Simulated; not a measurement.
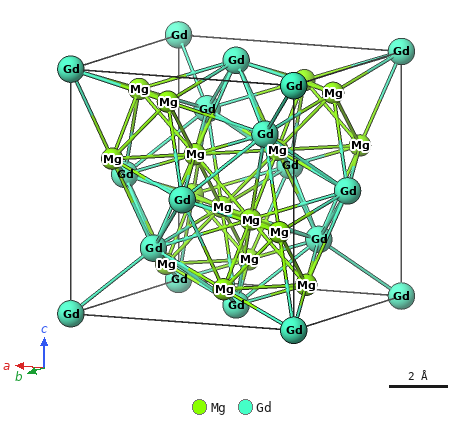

An orthographic ball-and-stick view of the structure, from a general direction. The lines enclose the conventional unit cell; boundary atoms appear with their images.

Cell dimensions are a = 8.55 Å, b = 8.55 Å, c = 8.55 Å, α = 90.00°, β = 90.00°, γ = 90.00°.

The composition is GdMg₂.

Give the crystal system and centring.

Face-centred cubic.

State the space group and its number.

Fd-3m (No. 227), with Mg on 16d and Gd on 8a.

What extended units do the bonds make?

The bonds build a three-dimensional framework.

The structure comes from a structure as deposited in the Crystallography Open Database. Earlier steps of the study may have refined or changed the cell and positions. A calculation with the program used it as input.

The run behind this (6 atoms in its input) needed 13 s of wall time on 2 threads (processor not recorded). The program was a development build.
